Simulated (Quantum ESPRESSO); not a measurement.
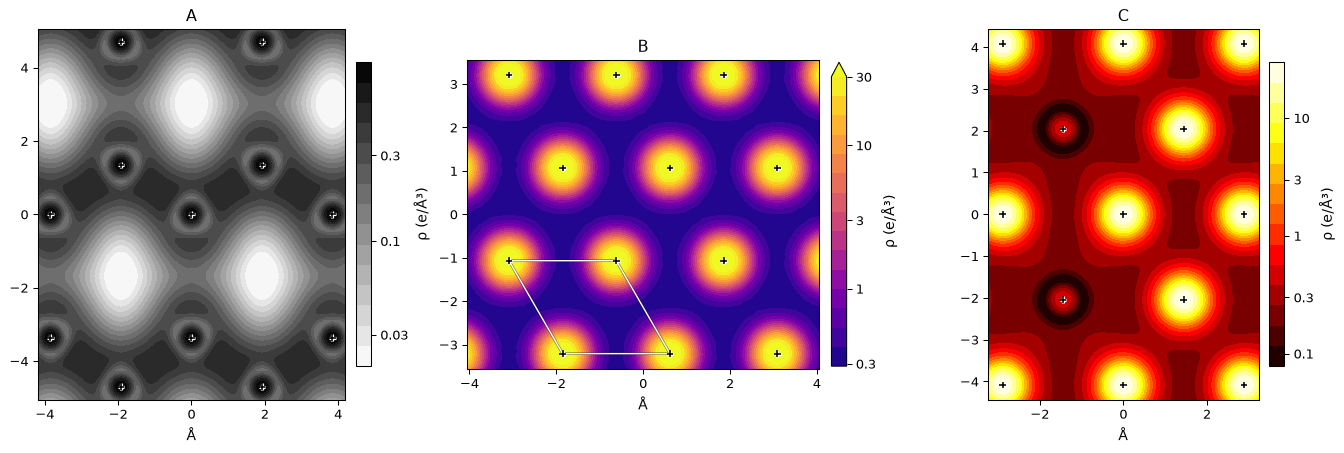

The valence electron density of 3 systems, each on a plane through atoms (crosses mark nuclei in the plane).

All numbers below come from Quantum ESPRESSO 7.5, Kohn-Sham DFT of a periodic cell, PBE, SSSP 1.3 efficiency PBE.

System 1: Si, the (110) plane of the conventional cell. Space group I4/mmm; a structure from a database of computed crystals, not necessarily the ambient phase.

```yaml
crystal:
  lattice:
    - [6.65089, 0.00000, 0.00000]
    - [0.00000, 6.65089, 0.00000]
    - [0.00000, 0.00000, 3.84477]
  atoms:
    - { symbol: Si, position: [0.17880, 0.82120, 0.00000] }
    - { symbol: Si, position: [0.67880, 0.32120, 0.50000] }
    - { symbol: Si, position: [0.82120, 0.17880, 0.00000] }
    - { symbol: Si, position: [0.32120, 0.67880, 0.50000] }
    - { symbol: Si, position: [0.32120, 0.32120, 0.50000] }
    - { symbol: Si, position: [0.82120, 0.82120, 0.00000] }
    - { symbol: Si, position: [0.17880, 0.17880, 0.00000] }
    - { symbol: Si, position: [0.67880, 0.67880, 0.50000] }
```

System 2: AlCu₃, the (110) plane of the conventional cell. Space group Fm-3m; a structure from a database of computed crystals, not necessarily the ambient phase; computed pressure about 6 GPa in this cell.

```
Cu Al
1.0
     5.77602    0.00000    0.00000
     0.00000    5.77602    0.00000
     0.00000    0.00000    5.77602
Cu Al
12 4
Cartesian
  4.3320 1.4440 1.4440
  1.4440 4.3320 1.4440
  1.4440 1.4440 4.3320
  4.3320 4.3320 4.3320
  1.4440 1.4440 1.4440
  4.3320 4.3320 1.4440
  4.3320 1.4440 4.3320
  1.4440 4.3320 4.3320
  2.8880 0.0000 0.0000
  0.0000 2.8880 0.0000
  0.0000 0.0000 2.8880
  2.8880 2.8880 2.8880
  0.0000 0.0000 0.0000
  2.8880 2.8880 0.0000
  2.8880 0.0000 2.8880
  0.0000 2.8880 2.8880
```

System 3: Co, the (001) plane of the conventional cell. Space group P6₃/mmc; a structure from a database of computed crystals, not necessarily the ambient phase; computed pressure about 5 GPa in this cell; spin-polarised.

```
Co
1.0
     2.47056    0.00000    0.00000
    -1.23528    2.13957    0.00000
     0.00000    0.00000    8.08823
Co
4
Cartesian
  1.2353 0.7132 6.0662
  0.0000 0.0000 4.0441
  0.0000 1.4264 2.0221
  0.0000 0.0000 0.0000
```

Match each panel to its system.

Panel A is system 1, Si: the plane holds Si. Si–Si (2.34 Å): the density is about 0.58 e/Å³ at the midpoint. Panel B is system 3, Co: the plane holds Co. Co–Co (2.47 Å): ρ at the midpoint is about 0.36 e/Å³. Panel C is system 2, AlCu₃: the plane holds Cu and Al. Cu–Cu (2.50 Å): ρ is about 0.29 e/Å³ halfway.

Run times: 3 timed runs behind this (PBE single point; inputs of 4 atoms) took 75 s to 7 min of wall time each, on 1 to 2 threads of Arm Neoverse V1. The hosts were shared, so the times are rough.
